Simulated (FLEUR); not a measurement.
System: rocksalt AgCl, space group Fm-3m, 2 atoms in the primitive cell.

```
Ag Cl
1.0
     0.00000    2.73500    2.73500
     2.73500    0.00000    2.73500
     2.73500    2.73500    0.00000
Ag Cl
1 1
Direct
  0.00000 0.00000 0.00000
  0.50000 0.50000 0.50000
```

Method: BLYP, all-electron, no spin polarisation, no spin-orbit coupling, 8×8×8 k mesh, Fermi-Dirac smearing of 0.05 eV (FLEUR).

What will the band structure look like? The path is Γ–X–W–K–Γ–L–U–W–L–K|U–X.

The material is gapped. The gap along this path is 0.96 eV and indirect, from the valence-band top at L to the conduction-band bottom at Γ; the smallest direct gap is 3.19 eV, between K and Γ. Two bands meet at the valence-band top at L: it is doubly degenerate (spin aside). The top valence band spans 2.4 eV and the lowest conduction band 4.3 eV. The direct gaps are 4.68 eV at K, 3.41 eV at Γ and 4.68 eV at U.

LDA, GGA and most meta-GGA functionals understate gaps.

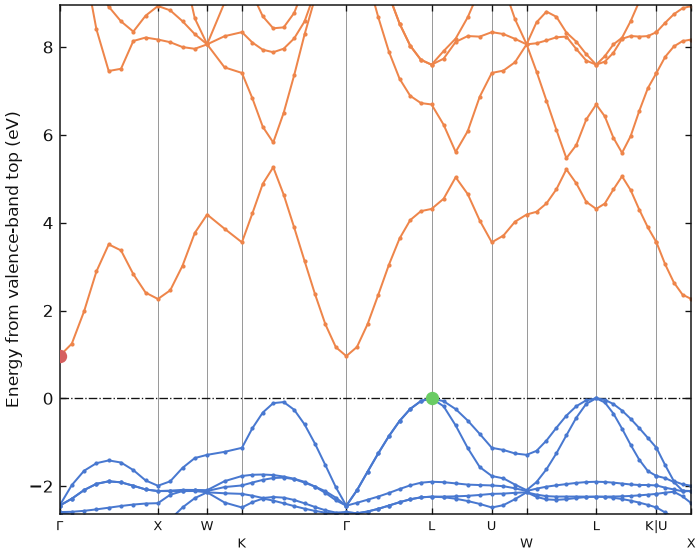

Band structure. Energies are counted from the top of the valence band. The path has few k points, so lines between them are rough.

Cost: the BLYP band structure behind this (2 atoms in its input) needed 49 s of wall time on one thread of Arm Neoverse V2. Launch command: `inpgen -f crystal.txt -profile fastHighL; fleur_MPI; fleur_MPI (bands)`. The host was shared, so the time is rough.
